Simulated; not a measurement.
**Run report: GaP, single-point calculation**

- system: GaP (slab, 12 atoms in the cell)
- method: DFT PBE, scalar-relativistic, plane waves, PAW, no spin polarisation

The structure derives from an entry of the Crystallography Open Database. It belongs to a series of runs on one base structure; here: (1 1 0) slab cut from the bulk. Figures and captions count atoms from 1; the log counts them from 0 in places.

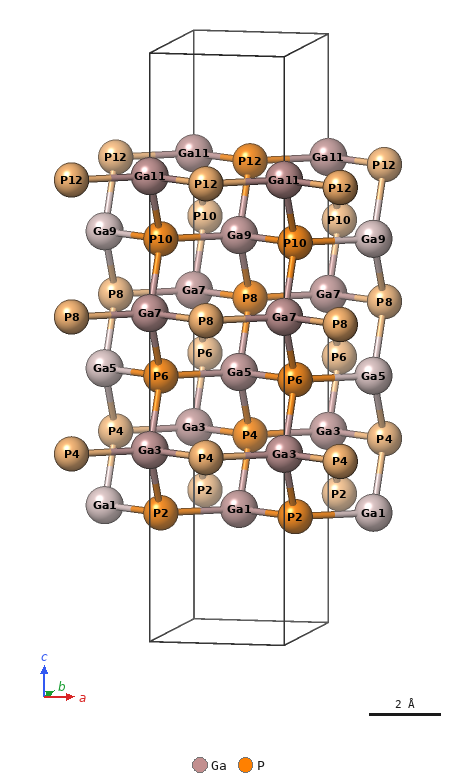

The structure as given in the input (ball-and-stick view of the cell of the calculation, with the vacuum cut short, seen slightly off an axis; neighbours outside the cell are drawn fainter; atoms are numbered from 1 in the order of the input). An atom can appear more than once, as a periodic image.

### Input file
```yaml
crystal:
  lattice:
    - [3.8926748908, 0.0, 0.0]
    - [0.0, 5.5050736245, 0.0]
    - [0.0, 0.0, 24.731687227]
  atoms:
    - { symbol: Ga, position: [0.5, 0.5, 0.3032546842] }
    - { symbol: P, position: [0.0, 0.25, 0.3032546842] }
    - { symbol: Ga, position: [0.0, 0.0, 0.3819528105] }
    - { symbol: P, position: [0.5, 0.75, 0.3819528105] }
    - { symbol: Ga, position: [0.5, 0.5, 0.4606509368] }
    - { symbol: P, position: [0.0, 0.25, 0.4606509368] }
    - { symbol: Ga, position: [0.0, 0.0, 0.5393490632] }
    - { symbol: P, position: [0.5, 0.75, 0.5393490632] }
    - { symbol: Ga, position: [0.5, 0.5, 0.6180471895] }
    - { symbol: P, position: [0.0, 0.25, 0.6180471895] }
    - { symbol: Ga, position: [0.0, 0.0, 0.6967453158] }
    - { symbol: P, position: [0.5, 0.75, 0.6967453158] }
basis:
  ecutwfc: 420
kpoints:
  mp_grid: { grid: [7, 5, 1] }
hamiltonian:
  xc: pbe
scf:
  occupations: { method: gaussian, width: 0.05 }
output:
  forces: true
  stress: true
  eigenvalues: true
  write_density: true
  write_potential: true
  elf: true
  volumetric_format: npy
efield:
  axis: 3
  dipole_correction: true
  ramp_width: 0.04
```

Hardware: 1 thread of AMD EPYC (Zen 3), 192 GiB of memory available, shared host.

Launched with:
```bash
dft run input.yaml --threads 1 --pin off --max-ram 2560MiB --backend cpu --events-out ev --progress --plain --runs-dir out
```

### What the program printed
```
Engine: dft, x86_64-unknown-linux-gnu
Pseudopotentials: kind: paw
Pseudopotential: Ga, paw, valence charge 13, recommended cutoff 420 eV (normal), Ga.paw
Pseudopotential: P, paw, valence charge 5, recommended cutoff 420 eV (normal), P.paw
Functional definition: PBE
  parameter kappa = 0.804
  parameter beta = 0.06672455060314922
  exchange = pbe_x(kappa = kappa, mu = beta*pi^2/3)
  correlation = pbe_c(beta = beta)
Crystal: 12 atoms, lattice volume = 529.987 Å³
Basis set: ecut = 420 eV, 10393 PW (Γ), exchange–correlation on 54×80×360 points (8 copies of the dense FFT grid, shifted against one another)
Bands: 66, of which v1, the nominal top of the filled ones, is band 54 counted from 1 (53 counted from 0)
Symmetry: 2 space group operations
k-points: 12 of 35 (time reversal used)
Non-local potential: Ga, projectors of the file, l = 0: 2, l = 1: 2, l = 2: 3, l = 3: 1
Non-local potential: P, projectors of the file, l = 0: 2, l = 1: 2, l = 2: 2
PAW form: soft (Blöchl's): semilocal exchange-correlation on the pseudo side does not see the compensation charge
PAW one-centre angular grid: Ga, 590 points (default); XC on 64 Gauss nodes
PAW one-centre angular grid: P, 110 points (default); XC on 64 Gauss nodes
Initial density: superposition of atomic densities (neutral atoms: chi_scale 0, normalization atom), corrected by the library's trained network
Initial wavefunctions: pseudopotential atomic-orbital guess
Functional: x = pbe(κ = 0.804, μ = 0.2195149727645171), c = pbe(β = 0.06672455060314922)
SCF iter   1: F=—  HF=-27234.001287 eV  |F-HF|=—  |Δ(HF+E_count)|=         —  Δρ=2.13e-3  dr2=5.32e-2  ethr=1.77e-3  p=0.000 e·Å  D=9.18e-14 V/Å  ΔV_dip=-0.00 eV  dr2_dipole=3.78e-10  V_vac-E_F(+/−)=4.63/4.63 eV  ⟨swp⟩=9.2  Hψ=3910  notcnv=0  defer=19
efield: sawtooth ramp at fractional position 0.9800 (placed from the atoms, in the widest stretch of the axis that holds none; the zero of the levels goes with the place), width 0.0400; the density the first Hamiltonian is built on has a dipole p = 0.000 e·Å; the dipole correction subtracts the counter field D = 9.18e-14 V/Å, which shifts the + side's vacuum level by -0.00 eV against the − side's; the planar-averaged density in the ramp window peaks in size at 3.2e-6 e/Å³
preconditioner: auto → Resta (q_TF=auto, 2.093 Å⁻¹)  ε∞=2.6  [insulator: Δε(μ)=0.703 eV  Ē_g=13.418 eV  σ=0.050 eV  W_gap=1.00  n_scr=84 (ndim 8)  ℏωp=16.8 eV  f_vac=0.480  D(μ)=0.00/eV (n_scr^D=0)  ε∞_Penn≈2.6  vacuum switching on, ρ_ref=1.3e-2 e/Å³]
SCF iter   2: F=—  HF=-27233.987509 eV  |F-HF|=—  |Δ(HF+E_count)|=   1.38e-2  Δρ=1.00e-3  dr2=9.54e-3  ethr=4.93e-5  p=0.000 e·Å  D=4.94e-6 V/Å  ΔV_dip=-0.00 eV  dr2_dipole=1.75e-8  V_vac-E_F(+/−)=4.65/4.65 eV  ⟨swp⟩=2.2  Hψ=1597  notcnv=0  defer=68
SCF iter   3: F=—  HF=-27233.987701 eV  |F-HF|=—  |Δ(HF+E_count)|=   1.92e-4  Δρ=4.94e-4  dr2=4.29e-3  ethr=8.83e-6  p=-0.000 e·Å  D=-1.73e-5 V/Å  ΔV_dip=0.00 eV  dr2_dipole=1.25e-7  V_vac-E_F(+/−)=4.61/4.61 eV  ⟨swp⟩=2.0  Hψ=1306  notcnv=0  defer=68
SCF iter   4: F=—  HF=-27233.987949 eV  |F-HF|=—  |Δ(HF+E_count)|=   2.48e-4  Δρ=2.30e-4  dr2=9.81e-4  ethr=3.98e-6  p=0.000 e·Å  D=3.95e-5 V/Å  ΔV_dip=-0.00 eV  dr2_dipole=7.53e-7  V_vac-E_F(+/−)=4.63/4.63 eV  ⟨swp⟩=2.0  Hψ=864  notcnv=0  defer=68
SCF iter   5: F=—  HF=-27233.988063 eV  |F-HF|=—  |Δ(HF+E_count)|=   1.14e-4  Δρ=9.00e-5  dr2=8.39e-5  ethr=9.09e-7  p=-0.000 e·Å  D=-9.94e-5 V/Å  ΔV_dip=0.00 eV  dr2_dipole=4.72e-6  V_vac-E_F(+/−)=4.62/4.62 eV  ⟨swp⟩=3.0  Hψ=1445  notcnv=0  defer=68
SCF iter   6: F=—  HF=-27233.987952 eV  |F-HF|=—  |Δ(HF+E_count)|=   1.12e-4  Δρ=3.96e-5  dr2=5.09e-5  ethr=7.77e-8  p=0.001 e·Å  D=2.69e-4 V/Å  ΔV_dip=-0.01 eV  dr2_dipole=3.44e-5  V_vac-E_F(+/−)=4.62/4.63 eV  ⟨swp⟩=2.0  Hψ=1348  notcnv=0  defer=71
SCF iter   7: F=—  HF=-27233.987955 eV  |F-HF|=—  |Δ(HF+E_count)|=   3.16e-6  Δρ=2.86e-5  dr2=3.18e-5  ethr=4.71e-8  p=-0.001 e·Å  D=-2.18e-4 V/Å  ΔV_dip=0.01 eV  dr2_dipole=2.24e-5  V_vac-E_F(+/−)=4.63/4.62 eV  ⟨swp⟩=2.0  Hψ=843  notcnv=0  defer=71
SCF iter   8: F=—  HF=-27233.987955 eV  |F-HF|=—  |Δ(HF+E_count)|=   6.01e-7  Δρ=1.48e-5  dr2=6.68e-6  ethr=2.94e-8  p=-0.000 e·Å  D=-9.54e-5 V/Å  ΔV_dip=0.00 eV  dr2_dipole=4.43e-6  V_vac-E_F(+/−)=4.62/4.62 eV  ⟨swp⟩=1.1  Hψ=722  notcnv=0  defer=71
SCF iter   9: F=—  HF=-27233.987956 eV  |F-HF|=—  |Δ(HF+E_count)|=   8.86e-7  Δρ=4.47e-6  dr2=3.82e-7  ethr=6.19e-9  p=-0.000 e·Å  D=-2.18e-5 V/Å  ΔV_dip=0.00 eV  dr2_dipole=2.18e-7  V_vac-E_F(+/−)=4.62/4.62 eV  ⟨swp⟩=2.0  Hψ=836  notcnv=0  defer=71
SCF iter  10: F=-27233.987956 eV  HF=-27233.987956 eV  |F-HF|=1.04e-8  |Δ(HF+E_count)|=   1.62e-7  Δρ=8.90e-7  dr2=1.41e-8  ethr=9.26e-11  p=-0.000 e·Å  D=-4.20e-6 V/Å  ΔV_dip=0.00 eV  dr2_dipole=7.04e-9  V_vac-E_F(+/−)=4.62/4.62 eV  ⟨swp⟩=20.0  Hψ=7282  notcnv=0
SCF 1 converged in 10 iterations: F = -27233.987956 eV  dr2 = 1.41e-8
  greatest PAW one-centre occupation: 0.995 electrons in one spin orbital (limit 2), on the Ga atom at site 10 (counted from 0), in its partial waves of l = 2
```

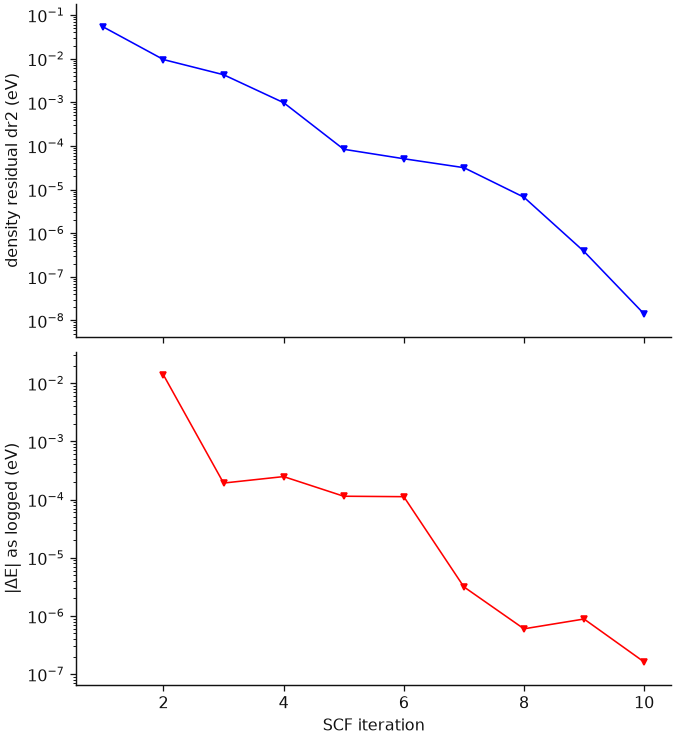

Convergence of the self-consistent field: density residual dr2 and size of the energy change against the SCF iteration. The residual falls at every step.

```
SCF converged after 10 iterations
Free energy (F): -27233.987956 eV
Harris-Foulkes:  -27233.987956 eV  (|F-HF|=1.04e-8)
Internal energy: -27233.987956 eV  (E = F + TS)
E sigma→0 (E₀):  -27233.987956 eV
Fermi energy:    0.871591 eV
Dipole field:    D = 0.000065 V/Å  (p = 0.000191 e·Å, saw-weighted, corrected)
Work function:   Φ+ = 4.6221 eV   Φ− = 4.6237 eV
Levels:          The Fermi level and band energies are counted from a zero that moves with the ramp; work functions are not
--- Per-component energies (eV) ---
  E_band       = -1041.821156
  E_kinetic    = 1105.033527
  E_local      = -70821.244217  (includes V_loc(G=0)·N_el)
  E_nonlocal   = 2751.049024
  E_hartree    = 34569.608358
  E_xc         = -777.686737
  E_vxc        = -704.406261  (∫ρ·V_xc dr)
  E_paw        = -15348.455288  (= ΣΔE_a)
  E_vpaw       = -2511.465039  (= ΣTr[D̂ρ^β])
  E_aug_tail   = -0.000600  (compensation charges beyond the density's cutoff)
  E_efield     = 0.000000  (sawtooth field / dipole correction)
  E_vefield    = 0.000000  (∫n·V_field dr)
  E_ewald      = 21287.707977
  E_smearing   = -0.000000  (= −TS)
  E_closure    = -0.000000  (closes the sum)
  Σ components = -27233.987956   (vs F -27233.987956, Δ=0.00e0)
--- Forces (eV/Å), atoms counted from 1 ---
  atom   1  Ga     0.00000000    -1.23536463     1.40842887
  atom   2  P      0.00000000     0.38878959    -1.27717754
  atom   3  Ga     0.00000000     0.27043926     0.13924026
  atom   4  P      0.00000000     0.66540717    -0.52055673
  atom   5  Ga     0.00000000    -0.19456474     0.12493018
  atom   6  P      0.00000000     0.10530532     0.17146680
  atom   7  Ga     0.00000000    -0.19456158    -0.12489384
  atom   8  P      0.00000000     0.10530849    -0.17150956
  atom   9  Ga     0.00000000     0.27042905    -0.13921171
  atom  10  P      0.00000000     0.66541164     0.52051736
  atom  11  Ga     0.00000000    -1.23538764    -1.40842657
  atom  12  P      0.00000000     0.38878477     1.27716965
  max |Σ_I F_I| component: 2.28e-5 eV/Å
--- Stress (GPa, compression-positive) ---
       -0.723758       0.000000       0.000000
        0.000000      -0.742495      -0.000030
        0.000000      -0.000030       0.112706
  P = ⅓ Tr σ = -0.4512 GPa (-4.512 kbar)
--- Band table (eV; the first three rows and the last of 12) ---
  k-point 0: bands = ["-14.1793", "-14.1792", "-14.1734", "-14.1728", "-14.1122", "-14.1122", "-14.0994", "-14.0706", "-14.0550", "-14.0308", "-14.0272", "-14.0082", "-13.9988", "-13.9960", "-13.9951", "-13.9810", "-13.9559", "-13.9422", "-13.9360", "-13.9345", "-13.9335", "-13.9284", "-13.9118", "-13.9110", "-13.8772", "-13.8771", "-13.8313", "-13.8307", "-13.8305", "-13.8299", "-11.5545", "-10.9544", "-10.0977", "-9.2459", "-8.8011", "-8.7669", "-6.0052", "-5.6437", "-4.9295", "-3.6625", "-2.9381", "-2.9340", "-2.0850", "-1.9792", "-1.8961", "-1.5112", "-1.4110", "-0.7443", "-0.6623", "-0.0814", "0.3620", "0.3625", "0.3770", "0.5093", "1.2077", "1.9416", "2.4806", "2.9771", "3.3328", "3.3714", "3.5309", "4.0171", "4.0425", "4.6066", "4.7363", "4.8305"]
  k-point 1: bands = ["-14.1801", "-14.1801", "-14.1725", "-14.1720", "-14.1123", "-14.1122", "-14.0952", "-14.0718", "-14.0534", "-14.0310", "-14.0254", "-14.0058", "-14.0057", "-13.9960", "-13.9953", "-13.9842", "-13.9543", "-13.9445", "-13.9383", "-13.9347", "-13.9335", "-13.9295", "-13.9133", "-13.9129", "-13.8776", "-13.8771", "-13.8309", "-13.8304", "-13.8300", "-13.8294", "-11.3932", "-10.8135", "-10.0141", "-9.4283", "-9.1409", "-9.0535", "-5.4986", "-5.4698", "-5.1285", "-4.2091", "-2.8008", "-2.4777", "-2.3008", "-1.7419", "-1.6934", "-1.2857", "-1.0805", "-0.9633", "-0.6828", "-0.1460", "0.1627", "0.1703", "0.2003", "0.5329", "1.5858", "1.6705", "2.6269", "3.0532", "3.1289", "3.2099", "3.5394", "3.7556", "3.9277", "4.7801", "5.0847", "5.1243"]
  k-point 2: bands = ["-14.1812", "-14.1812", "-14.1712", "-14.1711", "-14.1124", "-14.1124", "-14.0850", "-14.0760", "-14.0472", "-14.0362", "-14.0218", "-14.0170", "-13.9996", "-13.9959", "-13.9954", "-13.9913", "-13.9514", "-13.9489", "-13.9405", "-13.9378", "-13.9323", "-13.9312", "-13.9158", "-13.9158", "-13.8779", "-13.8774", "-13.8301", "-13.8300", "-13.8292", "-13.8289", "-10.9274", "-10.4339", "-10.1849", "-9.9504", "-9.4927", "-9.3569", "-5.5239", "-5.3513", "-4.5118", "-4.2539", "-3.5817", "-2.6337", "-1.5232", "-1.3175", "-1.2994", "-0.9481", "-0.8326", "-0.6502", "-0.6350", "-0.6081", "-0.2138", "-0.1758", "0.2643", "0.3217", "1.3842", "1.3947", "2.6723", "2.8891", "3.1060", "3.4790", "3.5439", "3.7433", "4.3759", "4.5907", "5.1423", "5.2256"]
  k-point 11: bands = ["-14.1756", "-14.1756", "-14.1556", "-14.1555", "-14.1454", "-14.1453", "-14.0918", "-14.0905", "-14.0447", "-14.0424", "-14.0190", "-14.0189", "-13.9930", "-13.9924", "-13.9868", "-13.9867", "-13.9502", "-13.9500", "-13.9333", "-13.9324", "-13.9158", "-13.9155", "-13.9083", "-13.9072", "-13.8904", "-13.8898", "-13.8430", "-13.8429", "-13.8148", "-13.8148", "-9.8438", "-9.6018", "-9.3542", "-9.1978", "-8.5270", "-8.4644", "-5.8260", "-5.6812", "-5.6299", "-5.5226", "-5.2975", "-5.2152", "-2.9167", "-2.8199", "-2.4321", "-2.2826", "-1.8516", "-1.6662", "-1.4199", "-1.1986", "-1.1010", "-0.7522", "0.1847", "0.3363", "1.2707", "1.3799", "3.3116", "3.3674", "3.8648", "4.1335", "4.5453", "4.8353", "5.1395", "5.2191", "5.5194", "5.5428"]
```

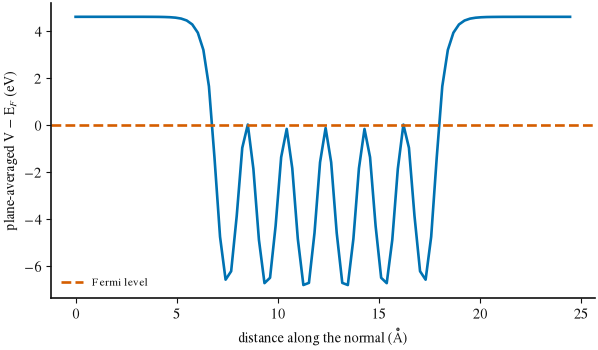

Plane average of the electrostatic potential energy of an electron across the cell, from the Fermi level. The vacuum level lies 4.62 eV above the Fermi level.

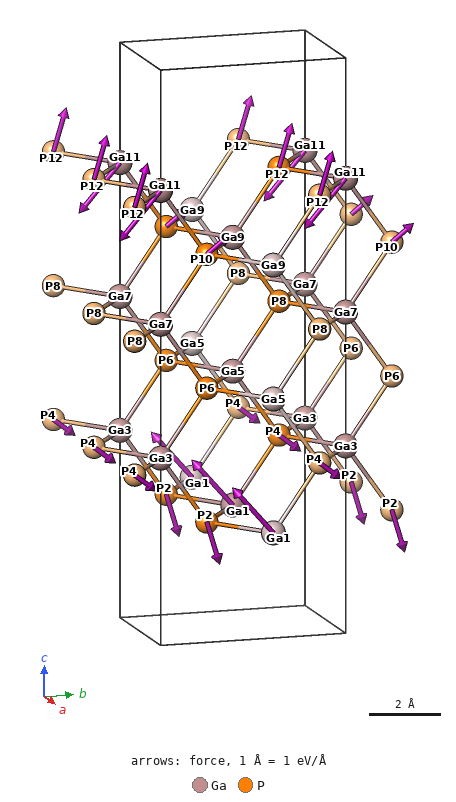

Forces on the atoms as pink arrows (ball-and-stick view of the cell of the calculation, with the vacuum cut short, seen slightly off an axis; neighbours outside the cell are drawn fainter; atoms are numbered from 1 in the order of the input). The largest act on Ga1, Ga11 (1.87 eV/Å); P2, P12 (1.34 eV/Å); P4, P10 (0.84 eV/Å). The geometry is not a stationary point of this energy.

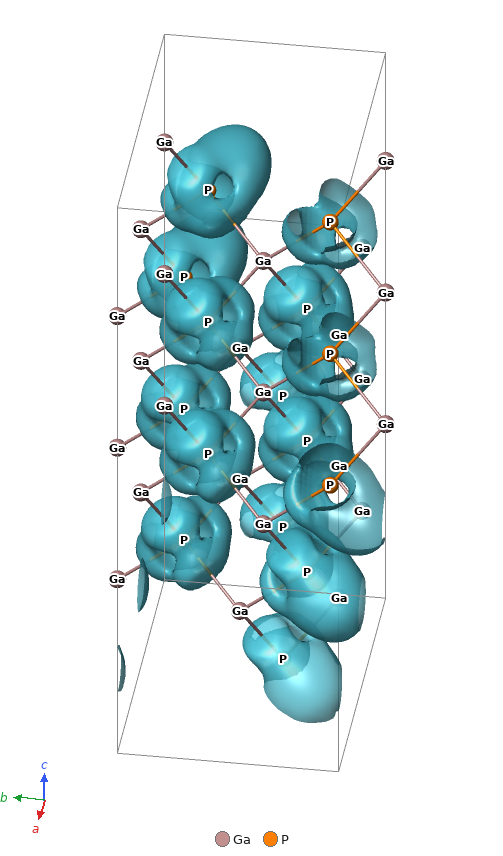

Isosurface of the electron localisation function at 0.75 (cyan), seen at an oblique angle. Only the valence region is drawn (cores and ρ < 0.01 e/Å³ removed). Sticks mark near contacts. Profiles from the grid: Ga–P (2.38 Å): the ELF is about 0.75 at the midpoint. The plotted fields are those of the smooth pseudo-waves, so they aren't physical inside the PAW spheres.

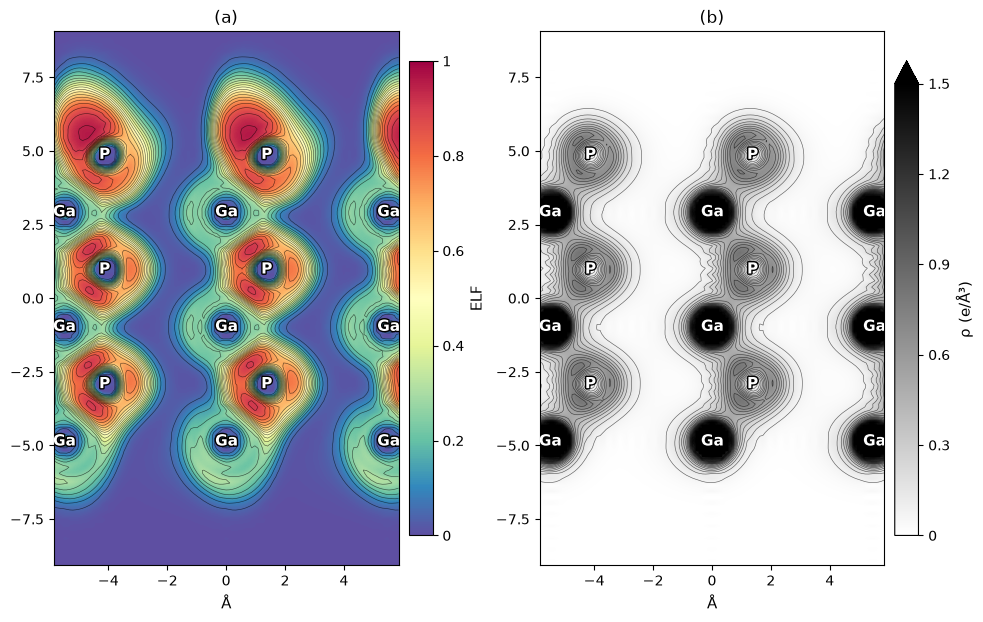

(a) ELF; (b) valence pseudo-density on the (100) plane of the calculation cell, a cut from vacuum to vacuum. The section cuts through Ga and P sites. Ga–P (2.38 Å): the density is about 0.52 e/Å³ at the midpoint; the ELF is about 0.75 at the midpoint. The density dies away to nearly zero in the vacuum.

### Summary

- outcome: converged
- electrons treated: 108
- free energy: −27233.9880 eV
- vacuum level above the Fermi level, top face: 4.62 eV
- vacuum level above the Fermi level, bottom face: 4.62 eV
- Fermi energy: 0.872 eV
- gap on the k-point mesh: 0.67 eV
- vacuum level above the Fermi level (upper face): 4.62 eV
- largest force (length of the vector): 1.873 eV/Å
- wall time: 74 s
- peak memory: 0.8 GiB
